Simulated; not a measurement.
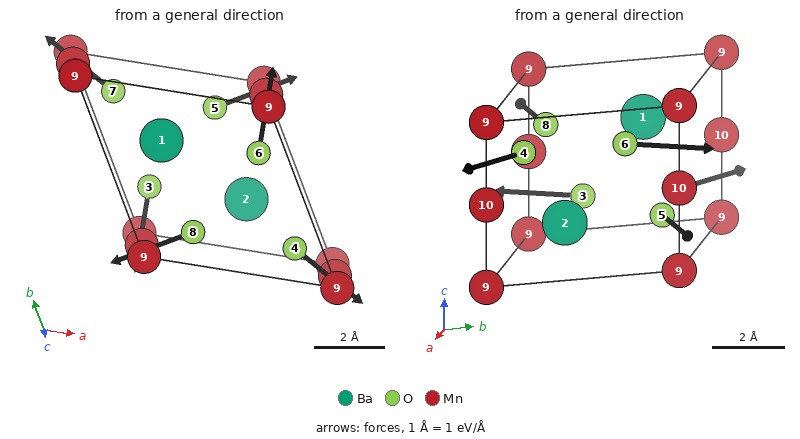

Spheres-only drawing of the structure, looking from two general directions. Atoms at the boundary of the simulation cell (the box) are drawn once for each face, edge or corner they touch. The arrows are the computed forces on the atoms.

System: BaMnO₃. Level of theory: DFT, PAW plane waves, r2SCAN. Settings were wavefunction cutoff 500 eV, k-points on a 7×7×7 grid, Fermi-Dirac smearing of 0.1 eV, no spin polarisation (a spin-restricted run, not always the ground state).

### Is the structure at a minimum of the energy?

No. The atoms still feel forces of up to about 2.2 eV/Å, far above a usual threshold of 0.01 to 0.03 eV/Å.

The structure is a structure as deposited in the Crystallography Open Database, scaled to 97.4 % of the listed volume; no relaxation was done. It went into a calculation with the program.

The run behind this (10 atoms in its input) took 1.7 min (wall time) on one thread (processor not recorded). The program was a development build.
